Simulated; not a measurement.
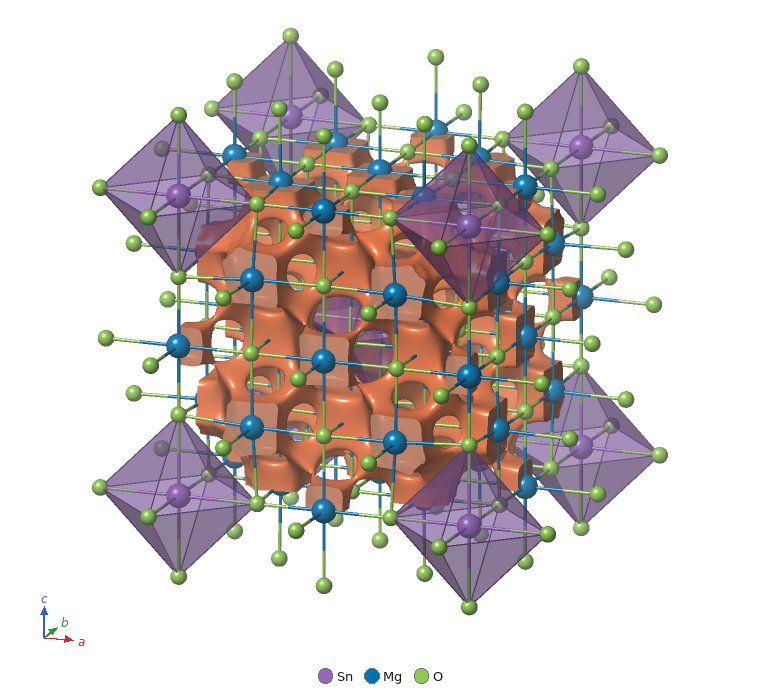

Bond-valence mismatch map for Mg2+ in Mg₁₅SnO₁₆ (Im-3m, No. 229): the orange surface encloses the points where |V − 2| < 1.2 v.u. (1×1×1 cells, view from a free direction). Pale faces close the region where the drawn box cuts it.

At each point the valence sum V of a Mg2+ ion is computed from the anions within 5 Å (s = exp((R0 − d)/b), R0 fitted to published crystal structures with b = 0.37 Å; R0: Mg2+–O 1.677 Å). Points too close to the other cations are excluded (2.1 Å from Sn). The other Mg2+ ions are ignored. This is an empirical screen for pathways, not an energy calculation.

Origin of the cell: the end point of a relaxation in a fixed cell with the program, DFT PBE, scalar-relativistic, plane waves, PAW.

```
Sn Mg O
1.0
     8.50718    0.00000    0.00000
     0.00000    8.50718    0.00000
     0.00000    0.00000    8.50718
Sn Mg O
2 30 32
Direct
  0.50000 0.50000 0.50000
  0.00000 0.00000 0.00000
  0.75389 0.50000 0.75389
  0.74611 0.25389 0.00000
  0.00000 0.50000 0.00000
  0.50000 0.75389 0.75389
  0.24611 0.50000 0.24611
  0.24611 0.24611 0.50000
  0.50000 0.50000 0.00000
  0.25389 0.00000 0.74611
  0.50000 0.24611 0.75389
  0.25389 0.74611 0.00000
  0.50000 0.00000 0.00000
  0.24611 0.50000 0.75389
  0.00000 0.25389 0.74611
  0.25389 0.25389 0.00000
  0.50000 0.24611 0.24611
  0.25389 0.00000 0.25389
  0.24611 0.75389 0.50000
  0.50000 0.00000 0.50000
  0.00000 0.25389 0.25389
  0.74611 0.00000 0.74611
  0.74611 0.74611 0.00000
  0.00000 0.00000 0.50000
  0.75389 0.50000 0.24611
  0.00000 0.74611 0.25389
  0.75389 0.24611 0.50000
  0.00000 0.50000 0.50000
  0.74611 0.00000 0.25389
  0.50000 0.75389 0.24611
  0.75389 0.75389 0.50000
  0.00000 0.74611 0.74611
  0.73018 0.00000 0.00000
  0.50000 0.50000 0.76982
  0.50000 0.25000 0.00000
  0.25000 0.00000 0.50000
  0.75000 0.25000 0.25000
  0.50000 0.00000 0.75000
  0.50000 0.75000 0.00000
  0.25000 0.50000 0.00000
  0.50000 0.50000 0.23018
  0.25000 0.25000 0.75000
  0.00000 0.73018 0.00000
  0.26982 0.00000 0.00000
  0.50000 0.00000 0.25000
  0.25000 0.75000 0.25000
  0.00000 0.26982 0.00000
  0.25000 0.25000 0.25000
  0.23018 0.50000 0.50000
  0.00000 0.00000 0.26982
  0.00000 0.75000 0.50000
  0.75000 0.50000 0.00000
  0.25000 0.75000 0.75000
  0.00000 0.50000 0.25000
  0.00000 0.25000 0.50000
  0.75000 0.00000 0.50000
  0.00000 0.00000 0.73018
  0.75000 0.75000 0.25000
  0.50000 0.23018 0.50000
  0.76982 0.50000 0.50000
  0.00000 0.50000 0.75000
  0.75000 0.25000 0.75000
  0.50000 0.76982 0.50000
  0.75000 0.75000 0.75000
```

Q: What pathways for Mg2+ does the map suggest at this level (counting the regions that come within 0.6 Å of a Mg site)?

A: The regions form a three-dimensional network.

Q: At which mismatch do paths open?

A: From a mismatch of about 0.95 v.u. the regions form a three-dimensional network. These are grid estimates, good to about 0.1 v.u.

Q: What is the valence sum at the Mg sites themselves?

A: Between 1.82 and 2.16 v.u., against the formal 2.

Cost: the PBE relaxation behind this (32 atoms in its input) took 17 s of wall time on 4 threads of Arm Neoverse V1, with a peak memory of 0.79 GiB. Launch command: `dft run input.yaml --threads 4 --pin off --max-ram 6144MiB --backend cpu --events-out ev --progress --plain --runs-dir out`. The host was shared, and the program was a development build.
